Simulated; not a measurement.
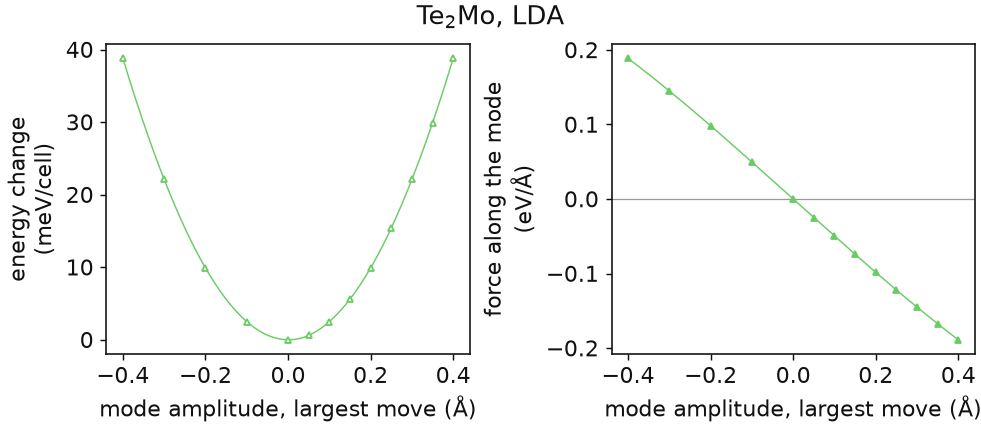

The picture above shows the energy change and force along the mode against mode amplitude for Te₂Mo, space group P-6m2 (No. 187).

Cell as given: a = 3.471 Å, b = 3.471 Å, c = 30.207 Å, α = 90.00°, β = 90.00°, γ = 120.00°; 9 atoms.

Method: a normal mode of the cell frozen into a crystal at growing amplitude, by plane-wave density functional theory with PAW datasets, free energies less that of the undisturbed cell; scalar-relativistic. Level: LDA, no spin polarisation.

wave cutoff 420 eV; k mesh 12×12×1; occupations Gaussian; smearing width 0.05 eV; k shift (0, 0, 0) (mesh steps); start relaxed.

The points at mode amplitude −0.3, −0.1, 0.2 and 0.4 follow from computed ones by symmetry.

Tabulate the plotted points.

```tsv
mode amplitude, largest move (Å)	energy change (meV/cell)	force along the mode (eV/Å)
-0.40	38.8	0.1888
-0.30	22.1	0.1450
-0.20	9.9	0.0983
-0.10	2.5	0.0496
0.00	0.0	0.0000
0.05	0.6	-0.0249
0.10	2.5	-0.0496
0.15	5.6	-0.0742
0.20	9.9	-0.0983
0.25	15.4	-0.1221
0.30	22.1	-0.1450
0.35	29.9	-0.1674
0.40	38.8	-0.1888
```

Time and hardware: 9 of the runs behind this (LDA single point; inputs of 9 atoms) took 43 to 48 s of wall time each (median 44 s), on 2 threads of Arm Neoverse V1 or Intel Xeon 6975P-C (Granite Rapids). The hosts were shared, and the program was a development build.
